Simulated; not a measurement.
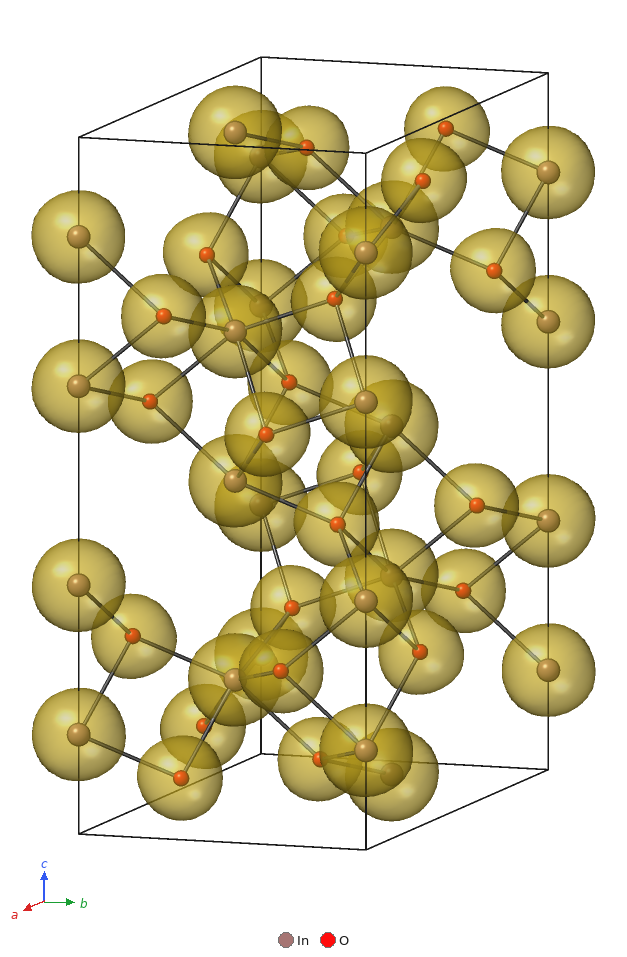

Figure 1: In2O3. Isosurface of the valence pseudo-density at 0.6 e/Å³ (yellow), seen at an oblique angle. Sticks mark near contacts.

Space group R-3c; computed pressure about −14 GPa in this cell.

Method: DFT PBE, scalar-relativistic, plane waves, PAW.

Core electrons are frozen (PAW), and the valence fields are smoothed inside the atomic spheres.

Input

```
crystal:
  lattice:
    - [2.9269, 1.6898465029, 5.0004]
    - [-2.9269, 1.6898465029, 5.0004]
    - [0.0, -3.3796930058, 5.0004]
  atoms:
    - { symbol: In, position: [0.357202137, 0.357202137, 0.357202137] }
    - { symbol: In, position: [0.142797863, 0.142797863, 0.142797863] }
    - { symbol: In, position: [0.642797863, 0.642797863, 0.642797863] }
    - { symbol: In, position: [0.857202137, 0.857202137, 0.857202137] }
    - { symbol: O, position: [0.5465056545, 0.9534943455, 0.25] }
    - { symbol: O, position: [0.25, 0.5465056545, 0.9534943455] }
    - { symbol: O, position: [0.9534943455, 0.25, 0.5465056545] }
    - { symbol: O, position: [0.4534943455, 0.0465056545, 0.75] }
    - { symbol: O, position: [0.75, 0.4534943455, 0.0465056545] }
    - { symbol: O, position: [0.0465056545, 0.75, 0.4534943455] }
basis:
  ecutwfc: 520.0
kpoints:
  mp_grid: { grid: [6, 6, 6] }
hamiltonian:
  xc: pbe
scf:
  occupations: { method: gaussian, width: 0.05 }
output:
  forces: true
  stress: true
  eigenvalues: true
  write_density: true
  write_potential: true
  elf: true
  volumetric_format: npy
```

Command:

```sh
dft run input.yaml --threads 2 --pin off --max-ram 4096MiB --backend cpu --events-out ev --progress --plain --runs-dir out
```

Below, planes, directions and counts refer to the conventional cell (a = 5.85 Å, b = 5.85 Å, c = 15.00 Å, α = 90.00°, β = 90.00°, γ = 120.00°).

### What does this surface tell about the bonding?

At this value the density breaks into separate islands; it holds about 75 % of the electrons treated as valence (semicore included). It bridges none of the near contacts. It is pinched off along the shortest In–O (2.25 Å) and In–O (2.37 Å) contacts. On the grid the lowest density along these lines, outside the cores, is 0.43 e/Å³ (In–O, 2.25 Å) and 0.34 e/Å³ (In–O, 2.37 Å).

Timing: the PBE single point behind this (10 atoms in its input) took 12 s on 2 threads of Intel Xeon Platinum 8375C (Ice Lake), with a peak memory of 0.67 GiB. The host was shared, so the time is rough. The program was a development build.
